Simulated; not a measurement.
# Geometry relaxation of Zr$_{8}$O$_{17}$ (charge −2) (part 1 of 3)

System: Zr$_{8}$O$_{17}$ (defect cell, 25 atoms in the cell, total charge −2).
Method: DFT PBE, scalar-relativistic, plane waves, PAW, no spin polarisation.

The structure derives from a Materials Project entry. It belongs to a series of runs on one base structure; here: O_i, charge -2, atoms relaxed at the host's cell.

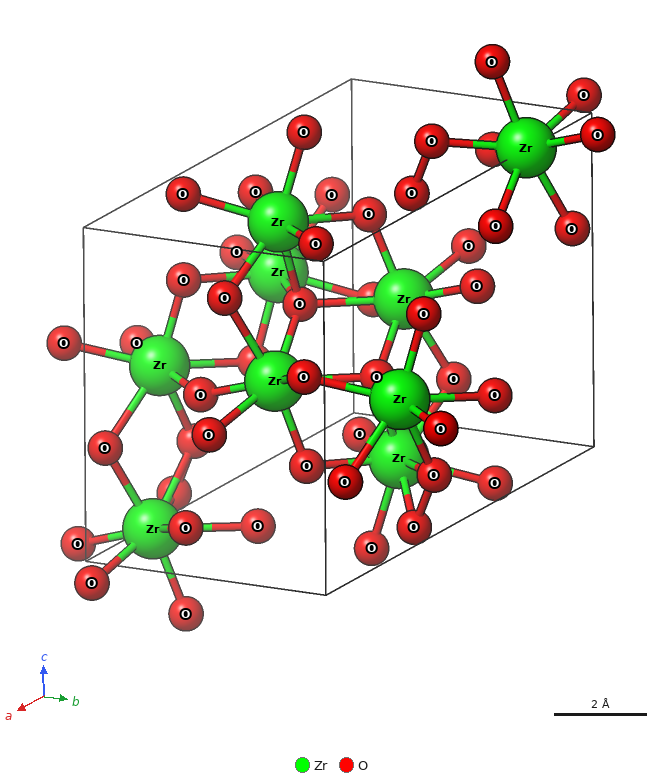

Figure 1. The structure as given in the input (ball-and-stick view of the cell of the calculation, seen at an oblique angle; bonded neighbours outside the cell are drawn too).

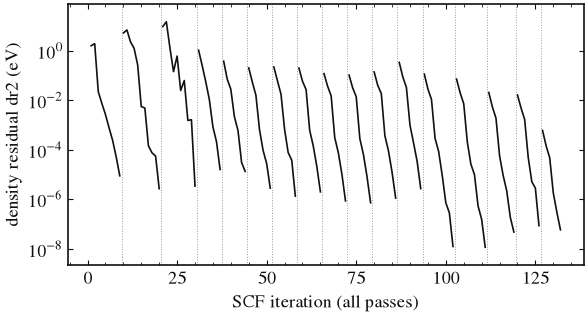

Figure 2. Convergence of the self-consistent field: density residual dr2 against the SCF iteration. The dotted lines part the SCF passes of the relaxation: geometry steps, rejected trials and re-solves on a re-selected basis. The 17 passes take 6 to 11 iterations each, 132 in all.

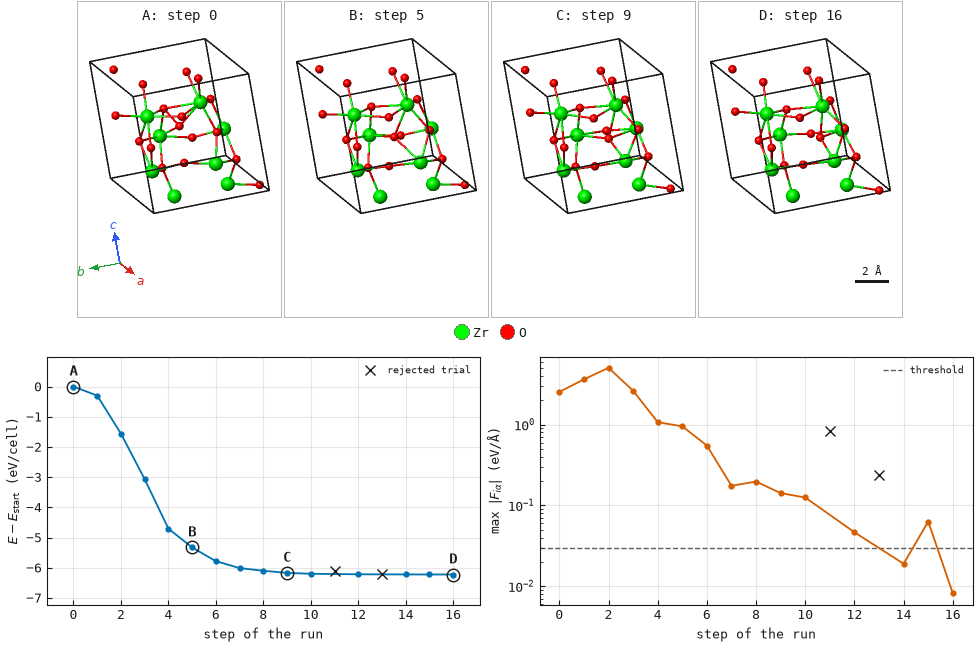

Figure 3. Frames of the relaxation (ball-and-stick view of the cell of the calculation (origin shifted), seen at an oblique angle) above the curves, on which the letters mark them (the first geometry is step 0 here and step 1 in the log).

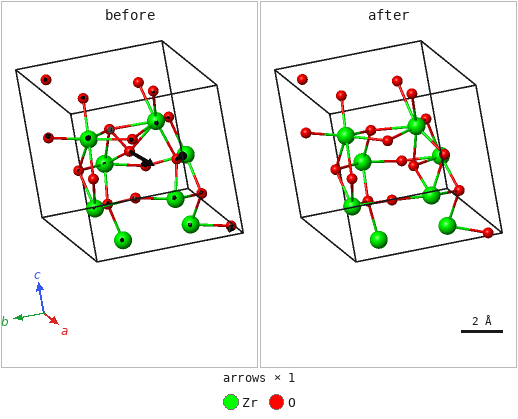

Figure 4. Before (left) and after (right) the relaxation, at one scale (ball-and-stick view of the cell of the calculation (origin shifted), seen at an oblique angle). The black arrows give the displacements, at true length. The energy falls by 6.226 eV per cell of the calculation in 16 geometry steps. Largest force component: 2.5 eV/Å at the start, 0.0082 eV/Å at the end. The line search rejected the trial steps at points 11, 13 (counted from 0) and went back. O25 moves most: 1.43 Å. By element the largest moves are O 1.43 Å, Zr 0.33 Å. The lattice vectors keep their values. Among the contacts that change: Zr1–O25 3.387 → 2.047 Å, Zr4–O21 3.453 → 2.169 Å, O16–O25 1.461 → 2.723 Å, Zr3–O21 2.196 → 3.421 Å. New near contacts form: Zr1–O25 (3.39 → 2.05 Å), Zr3–O25 (3.24 → 2.21 Å), Zr4–O21 (3.45 → 2.17 Å). Near contacts open: O16–O25 (1.46 → 2.72 Å), Zr3–O21 (2.20 → 3.42 Å). Among the angles that change: Zr1–O21–Zr6 141.0° → 109.1°, Zr2–O16–Zr4 117.2° → 100.5°, O15–Zr3–O23 101.3° → 116.3°. (Atoms are counted from 1 in the order of the input.)

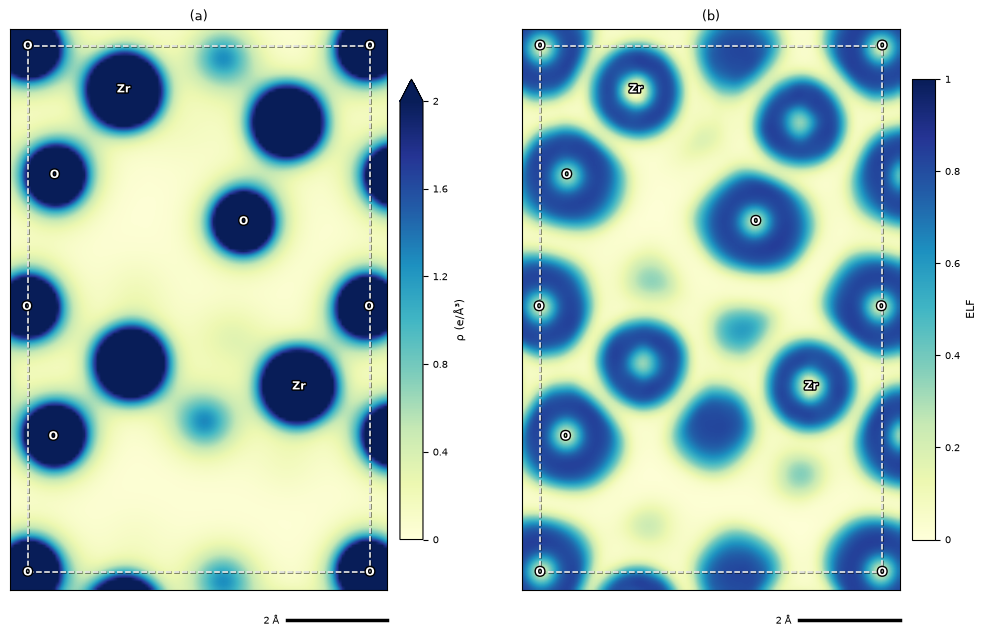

Figure 5. (a) valence pseudo-density; (b) electron localisation function on the (011) plane of the calculation cell. The section cuts through Zr and O sites. Zr–O (2.10 Å): ρ is about 0.71 e/Å³ halfway; the ELF peaks at about 0.85 in the valence shell of O, 0.6 Å from its nucleus, and drops to about 0.25 between the two atoms. Zr–O (2.13 Å): the density is about 0.64 e/Å³ at the midpoint; the ELF peaks at about 0.85 in the valence shell of O, 0.6 Å from its nucleus, and drops to about 0.20 between the two atoms. Zr–O (2.20 Å): ρ is about 0.53 e/Å³ halfway; the ELF peaks at about 0.85 in the valence shell of O, 0.6 Å from its nucleus, and drops to about 0.20 between the two atoms. Away from the nuclei the density in this plane falls to 0.03 e/Å³ at its lowest. The strong features right at Zr lie inside the PAW spheres (semicore, d or f shells) and say nothing about bonding. In a PAW calculation such maps are meaningful between the atoms, not at the nuclei.

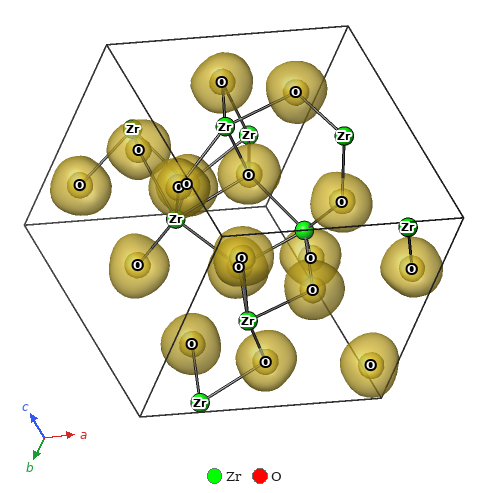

Figure 6. Isosurface of the ELF at 0.7 (yellow), seen at an oblique angle. Core shells and regions of very low density are left out. Sticks mark near contacts. The outline is the calculation cell. Profiles from the grid: Zr–O (2.04 Å): the ELF peaks at about 0.85 in the valence shell of O, 0.6 Å from its nucleus, and drops to about 0.25 between the two atoms. Zr–O (2.08 Å): the ELF peaks at about 0.80 in the valence shell of O, 0.6 Å from its nucleus, and drops to about 0.25 between the two atoms.

The input and output of the run follow.

Input
```yaml
crystal:
  lattice:
    - [-4.2974406737, 0.0, -5.2917550988]
    - [5.1895663875, 5.242080104, -0.0119864078]
    - [5.1895663875, -5.242080104, -0.0119864078]
  atoms:
    - { symbol: Zr, position: [0.2088333458, 0.4461220496, 0.479238946] }
    - { symbol: Zr, position: [0.1953286379, 0.9455139527, 0.977123788] }
    - { symbol: Zr, position: [0.7042977287, 0.4805475166, 0.9344202036] }
    - { symbol: Zr, position: [0.7214543492, 1.0011281098, 0.4629746264] }
    - { symbol: Zr, position: [0.2916191779, 0.0150638831, 0.5517275347] }
    - { symbol: Zr, position: [0.2860544491, 0.5076408123, 0.0422056699] }
    - { symbol: Zr, position: [0.8017384646, 0.0581161005, 0.0153155335] }
    - { symbol: Zr, position: [0.7889481047, 0.5565689626, 0.5027304341] }
    - { symbol: O, position: [0.155315434, 0.6929860206, 0.5185358074] }
    - { symbol: O, position: [0.1526118737, 0.1963696249, 0.0230431497] }
    - { symbol: O, position: [0.6675050031, 0.0434075923, 0.6992536636] }
    - { symbol: O, position: [0.6510483907, 0.5321768147, 0.1839634194] }
    - { symbol: O, position: [0.979944587, 0.3952946583, 0.1314694901] }
    - { symbol: O, position: [0.9801513606, 0.8943337931, 0.6341273823] }
    - { symbol: O, position: [0.5214857479, 0.36443476, 0.5945000368] }
    - { symbol: O, position: [0.4958276414, 0.8897480272, 0.1246211552] }
    - { symbol: O, position: [0.4824536701, 0.1381484933, 0.8893539971] }
    - { symbol: O, position: [0.4811213771, 0.6390479374, 0.3874050011] }
    - { symbol: O, position: [0.0149874046, 0.1014577923, 0.3563407413] }
    - { symbol: O, position: [0.0114479251, 0.5996546847, 0.8548832281] }
    - { symbol: O, position: [0.316353447, 0.4247575329, 0.7780131062] }
    - { symbol: O, position: [0.3518107037, 0.9828782016, 0.3083418843] }
    - { symbol: O, position: [0.8535183365, 0.8048230046, 0.9677960643] }
    - { symbol: O, position: [0.8430173641, 0.3080309472, 0.4609560978] }
    - { symbol: O, position: [0.4695682053, 0.7754133081, 0.9449838752] }
  host:
    lattice:
      - [5.1895663875, 0.0, -0.0119864078]
      - [0.0, 5.242080104, 0.0]
      - [-0.8921257138, 0.0, 5.3037415067]
    atoms:
      - { symbol: Zr, position: [0.7242321903, 0.9562064286, 0.7899661605] }
      - { symbol: Zr, position: [0.7242321903, 0.5437935714, 0.2899661605] }
      - { symbol: Zr, position: [0.2757678097, 0.4562064286, 0.7100338395] }
      - { symbol: Zr, position: [0.2757678097, 0.0437935714, 0.2100338395] }
      - { symbol: O, position: [0.0649840482, 0.1736495589, 0.850001816] }
      - { symbol: O, position: [0.0649840482, 0.3263504411, 0.350001816] }
      - { symbol: O, position: [0.5490158773, 0.256754015, 0.0244693241] }
      - { symbol: O, position: [0.4509841227, 0.756754015, 0.4755306759] }
      - { symbol: O, position: [0.5490158773, 0.243245985, 0.5244693241] }
      - { symbol: O, position: [0.4509841227, 0.743245985, 0.9755306759] }
      - { symbol: O, position: [0.9350159518, 0.6736495589, 0.649998184] }
      - { symbol: O, position: [0.9350159518, 0.8263504411, 0.149998184] }
total_charge: -2
basis:
  ecutwfc: 420
  xc_grid: 2
kpoints:
  mp_grid: { grid: [2, 2, 2], shift: [0.5, 0.5, 0.5] }
hamiltonian:
  xc: pbe
scf:
  occupations: { method: gaussian, width: 0.02 }
output:
  forces: true
  stress: false
  eigenvalues: true
  charged_corrections:
    defect_position: [0.45833333, 0.8125, 0.8125]
    epsilon: [[24.6542, 0.0, 1.482], [0.0, 22.8671, 0.0], [1.482, 0.0, 18.4936]]
  write_density: true
  write_potential: true
  elf: true
  volumetric_format: npy
relax:
  adjacent_minimum: "off"
  f_tol: 0.03
  max_steps: 40
```

Command:
```bash
dft run input.yaml --threads 8 --pin off --max-ram 16384MiB --backend cpu --events-out ev --progress --plain --runs-dir out
```

Output
```
Engine: dft, aarch64-unknown-linux-gnu
Pseudopotentials: kind: paw
Pseudopotential: Zr, paw, valence charge 12, recommended cutoff 420 eV (normal), Zr.paw
Pseudopotential: O, paw, valence charge 6, recommended cutoff 420 eV (normal), O.paw
Functional definition: PBE
  parameter kappa = 0.804
  parameter beta = 0.06672455060314922
  exchange = pbe_x(kappa = kappa, mu = beta*pi^2/3)
  correlation = pbe_c(beta = beta)
Crystal: 25 atoms, lattice volume = 288.455 Å³
Basis set: ecut = 420 eV, 5661 PW (Γ), exchange–correlation on 96×100×100 points (8 copies of the dense FFT grid, shifted against one another)
Bands: 125, of which v1, the nominal top of the filled ones, is band 100 counted from 1 (99 counted from 0)
Symmetry: 1 space group operations
Space group: P1 (ITA 1), of the structure as read, at distance tolerance 6.6e-5 Å
k-points: 4 of 8 (time reversal used)
Non-local potential: Zr, projectors of the file, l = 0: 3, l = 1: 2, l = 2: 2, l = 3: 2
Non-local potential: O, projectors of the file, l = 0: 2, l = 1: 2, l = 2: 1
PAW form: soft (Blöchl's): semilocal exchange-correlation on the pseudo side does not see the compensation charge
PAW one-centre angular grid: Zr, 590 points (default); XC on 64 Gauss nodes
PAW one-centre angular grid: O, 110 points (default); XC on 64 Gauss nodes
Initial density: superposition of atomic densities (neutral atoms scaled as one to the charged cell's electrons: chi_scale 0, normalization atom), corrected by the library's trained network
Initial wavefunctions: pseudopotential atomic-orbital guess
Functional: x = pbe(κ = 0.804, μ = 0.2195149727645171), c = pbe(β = 0.06672455060314922)
SCF iter   1: F=—  HF=-43126.356333 eV  |F-HF|=—  |Δ(HF+E_count)|=         —  Δρ=2.59e-2  dr2=1.57e0  ethr=1.77e-3  ⟨swp⟩=5.2  Hψ=1835  notcnv=0  defer=37
preconditioner: auto → LDOS  [insulator: Δε(μ)=0.060 eV  Ē_g=11.336 eV  σ=0.020 eV  W_gap=0.96  n_scr=76 (ndim 8)  ℏωp=25.5 eV  f_vac=0.026  D(μ)=3.35/eV (n_scr^D=14)  ε∞_Penn≈6.1  β→1.0]
SCF iter   2: F=—  HF=-43126.474366 eV  |F-HF|=—  |Δ(HF+E_count)|=   1.18e-1  Δρ=3.02e-2  dr2=1.91e0  ethr=7.83e-4  ⟨swp⟩=2.0  Hψ=876  notcnv=0  defer=68
SCF iter   3: F=—  HF=-43125.992037 eV  |F-HF|=—  |Δ(HF+E_count)|=   4.82e-1  Δρ=2.53e-3  dr2=2.20e-2  ethr=7.83e-4  ⟨swp⟩=2.0  Hψ=732  notcnv=0  defer=68
SCF iter   4: F=—  HF=-43125.993177 eV  |F-HF|=—  |Δ(HF+E_count)|=   1.14e-3  Δρ=1.52e-3  dr2=7.44e-3  ethr=1.10e-5  ⟨swp⟩=2.0  Hψ=793  notcnv=0  defer=72
SCF iter   5: F=—  HF=-43125.992899 eV  |F-HF|=—  |Δ(HF+E_count)|=   2.79e-4  Δρ=8.82e-4  dr2=2.66e-3  ethr=3.72e-6  ⟨swp⟩=2.0  Hψ=656  notcnv=0  defer=72
SCF iter   6: F=—  HF=-43125.992723 eV  |F-HF|=—  |Δ(HF+E_count)|=   1.75e-4  Δρ=4.42e-4  dr2=7.80e-4  ethr=1.33e-6  ⟨swp⟩=2.0  Hψ=552  notcnv=0  defer=72
SCF iter   7: F=—  HF=-43125.992666 eV  |F-HF|=—  |Δ(HF+E_count)|=   5.74e-5  Δρ=2.56e-4  dr2=2.41e-4  ethr=3.90e-7  ⟨swp⟩=2.0  Hψ=618  notcnv=0  defer=72
SCF iter   8: F=—  HF=-43125.992632 eV  |F-HF|=—  |Δ(HF+E_count)|=   3.33e-5  Δρ=1.08e-4  dr2=5.17e-5  ethr=1.21e-7  ⟨swp⟩=2.0  Hψ=660  notcnv=0  defer=72
SCF iter   9: F=-43125.992623 eV  HF=-43125.992630 eV  |F-HF|=6.89e-6  |Δ(HF+E_count)|=   2.59e-6  Δρ=5.14e-5  dr2=8.91e-6  ethr=1.12e-8  ⟨swp⟩=17.0  Hψ=4807  notcnv=0
SCF 1 converged in 9 iterations: F = -43125.992623 eV  dr2 = 8.91e-6
  greatest PAW one-centre occupation: 0.996 electrons in one spin orbital (limit 2), on the Zr atom at site 3 (counted from 0), in its partial waves of l = 0
relax step   1: F+E_penalty+E_count = -43125.99262300 eV  Δ(F+E_penalty+E_count) = +0.000e0 eV  max|allowed force component| = 2.537e0 eV/Å  Δτ_max = 0.0000 Å  (9 SCF iters, dr2 threshold 2.25e-5 eV, accepted)
Initial density: handed on by an earlier stage of this run
Initial wavefunctions: those handed on with the density
iter 1 solved again at ethr=2.55e-3 eV; its pass at ethr=3.10e-3 eV (dr2=5.10e0 eV) is discarded
SCF iter   1: F=—  HF=-43126.548641 eV  |F-HF|=—  |Δ(HF+E_count)|=         —  Δρ=3.67e-2  dr2=5.15e0  ethr=2.55e-3  ⟨swp⟩=1.0  Hψ=1492  notcnv=0  defer=72
preconditioner: auto → Resta (q_TF=auto, 2.567 Å⁻¹)  ε∞=4.2  [insulator: Δε(μ)=0.181 eV  Ē_g=16.551 eV  σ=0.020 eV  W_gap=1.00  n_scr=76 (ndim 8)  ℏωp=29.7 eV  f_vac=0.018  D(μ)=0.00/eV (n_scr^D=0)  ε∞_Penn≈4.2]
SCF iter   2: F=—  HF=-43127.593924 eV  |F-HF|=—  |Δ(HF+E_count)|=    1.05e0  Δρ=4.40e-2  dr2=6.81e0  ethr=2.55e-3  ⟨swp⟩=3.0  Hψ=1311  notcnv=0  defer=71
SCF iter   3: F=—  HF=-43126.600360 eV  |F-HF|=—  |Δ(HF+E_count)|=   9.94e-1  Δρ=2.57e-2  dr2=2.25e0  ethr=2.55e-3  ⟨swp⟩=2.0  Hψ=614  notcnv=0  defer=70
SCF iter   4: F=—  HF=-43126.347679 eV  |F-HF|=—  |Δ(HF+E_count)|=   2.53e-1  Δρ=1.73e-2  dr2=1.24e0  ethr=1.13e-3  ⟨swp⟩=2.0  Hψ=876  notcnv=0  defer=72
SCF iter   5: F=—  HF=-43126.302700 eV  |F-HF|=—  |Δ(HF+E_count)|=   4.50e-2  Δρ=8.17e-3  dr2=2.61e-1  ethr=6.20e-4  ⟨swp⟩=1.0  Hψ=428  notcnv=0  defer=72
SCF iter   6: F=—  HF=-43126.292476 eV  |F-HF|=—  |Δ(HF+E_count)|=   1.02e-2  Δρ=1.38e-3  dr2=5.53e-3  ethr=1.31e-4  ⟨swp⟩=2.0  Hψ=447  notcnv=0  defer=72
SCF iter   7: F=—  HF=-43126.292295 eV  |F-HF|=—  |Δ(HF+E_count)|=   1.81e-4  Δρ=1.10e-3  dr2=4.86e-3  ethr=2.76e-6  ⟨swp⟩=2.0  Hψ=710  notcnv=0  defer=72
SCF iter   8: F=—  HF=-43126.292103 eV  |F-HF|=—  |Δ(HF+E_count)|=   1.92e-4  Δρ=1.91e-4  dr2=1.45e-4  ethr=2.43e-6  ⟨swp⟩=1.8  Hψ=431  notcnv=0  defer=72
SCF iter   9: F=—  HF=-43126.292103 eV  |F-HF|=—  |Δ(HF+E_count)|=   2.29e-7  Δρ=1.38e-4  dr2=7.54e-5  ethr=5.00e-8  ⟨swp⟩=15.5  Hψ=4342  notcnv=0
SCF iter  10: F=—  HF=-43126.292104 eV  |F-HF|=—  |Δ(HF+E_count)|=   1.40e-6  Δρ=1.24e-4  dr2=5.57e-5  ethr=3.77e-8  ⟨swp⟩=10.2  Hψ=3659  notcnv=0
SCF iter  11: F=-43126.292101 eV  HF=-43126.292103 eV  |F-HF|=1.66e-6  |Δ(HF+E_count)|=   1.71e-6  Δρ=2.76e-5  dr2=2.69e-6  ethr=2.78e-8  ⟨swp⟩=10.0  Hψ=3581  notcnv=0
SCF 2 converged in 11 iterations: F = -43126.292101 eV  dr2 = 2.69e-6
relax step   2: F+E_penalty+E_count = -43126.29210103 eV  Δ(F+E_penalty+E_count) = -2.995e-1 eV  max|allowed force component| = 3.629e0 eV/Å  Δτ_max = 0.0696 Å  (11 SCF iters, dr2 threshold 1.00e-4 eV, accepted)
[... from here on the SCF iterations and repeated set-up lines of each step are left out, up to the last step ...]
SCF 3 converged in 10 iterations: F = -43127.552920 eV  dr2 = 3.40e-6
```

Time and hardware: a run of the PBE relaxation behind this (25 atoms in its input) needed 66 s on 8 threads of Arm Neoverse V2, with a peak memory of 1 GiB. The machine was shared, and the program was a development build.
